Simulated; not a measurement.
# GdBi: what the fields show

```
CELL_PARAMETERS angstrom
3.25803 -3.25803 0.00000
3.25803 3.25803 0.00000
0.00000 0.00000 6.38830
ATOMIC_POSITIONS crystal
Bi 0.50000 0.50000 0.00000
Bi 0.00000 0.00000 0.50000
Gd 0.00000 0.00000 0.00000
Gd 0.50000 0.50000 0.50000
```

Space group I4/mmm; a cell that goes back to a database of computed crystals (as listed there, or changed since), not necessarily the ambient phase; computed pressure about −4 GPa in this cell; spin-polarised.

Computed with an electronic-structure code, Kohn-Sham DFT of a periodic cell, PBEsol, built-in PAW.

In a PAW calculation such maps are meaningful between the atoms, not at the nuclei.

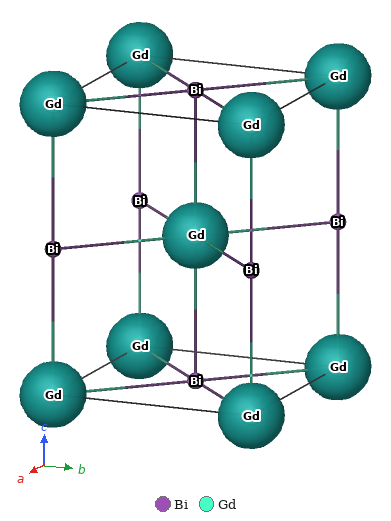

Figure 1. Isosurfaces of the magnetisation density (up minus down) at +1 (teal) and −1 e/Å³ (pink), seen slightly off an axis. Sticks mark near contacts.

Which atoms carry the moments, and with what signs?

The largest spin moments sit on Gd: +6.9 μB (×2) in one cell of 4 atoms: parallel main moments, as the calculation's own cell holds one site of this kind. The cell of the calculation (2 atoms) carries 7.0 μB of net spin moment. Only one sign reaches the isovalue.

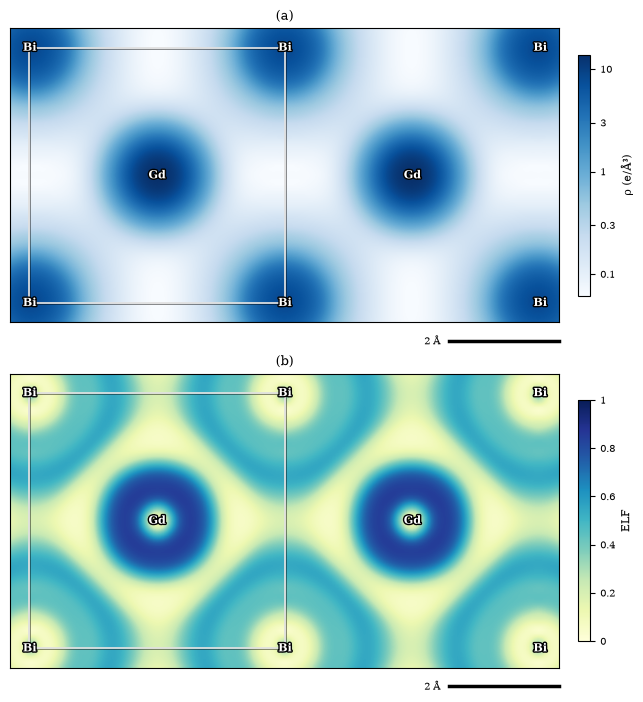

Figure 2. (a) valence pseudo-density; (b) ELF on the (001) plane of the conventional cell.

What do the fields say about this system?

- Atoms in the plane: Bi and Gd.
- Gd–Bi (3.26 Å): the density is about 0.19 e/Å³ at the midpoint; the ELF peaks at about 0.55 in the valence shell of Bi, 1.4 Å from its nucleus, and drops to about 0.20 between the two atoms; no localised pair shows between them.
- Between the atoms the lowest density in this plane is 0.06 e/Å³.
- The features right at Gd lie inside the PAW spheres, where the map follows smoothed inner orbitals and isn't to be read closely.

Does the calculation give a band gap?

It is metallic or semimetallic at this level of theory: no gap opens.

The PBEsol band structure behind this (2 atoms in its input) took 9.9 s (wall time) on 2 threads of Arm Neoverse V2, with a peak memory of 0.48 GiB. Command: `dft run input.yaml --threads 2 --pin off --max-ram 5632MiB --backend cpu --events-out ev --progress --plain --runs-dir out`. The host was shared, and the program was a development build.
